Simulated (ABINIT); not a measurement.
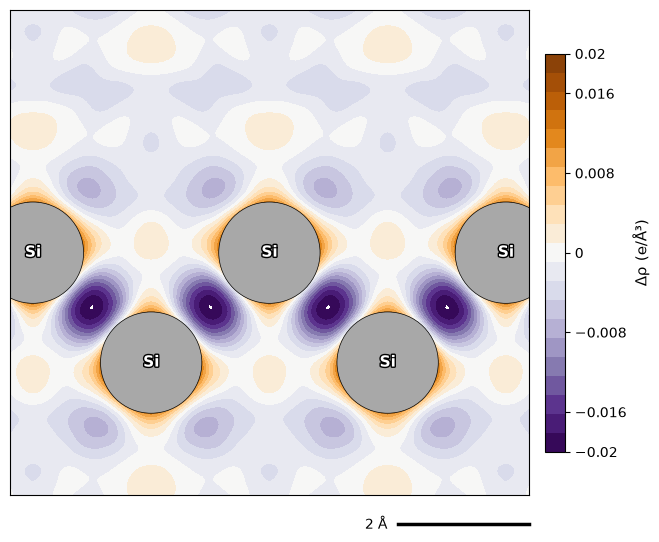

Si. Difference of the valence pseudo-densities of two functionals at the same geometry, on the (110) plane of the calculation cell: LDA less SCAN.

Space group I4₁/amd; a cell that goes back to a database of computed crystals (as listed there, or changed since), not necessarily the ambient phase.

Both computed with ABINIT (plane waves, PAW), on the same k-point mesh. Grey discs cover the atomic cores.

Question: Where does the change of functional move the electrons?

Answer: Against SCAN, LDA gives a change of −0.020 e/Å³ at the midpoint of Si–Si.

Of two timed runs behind this (inputs of 2 atoms), the shorter needed 20 s of wall time and the longer 87 s, on one thread of Arm Neoverse V2. The hosts were shared with other jobs, which can slow a run.
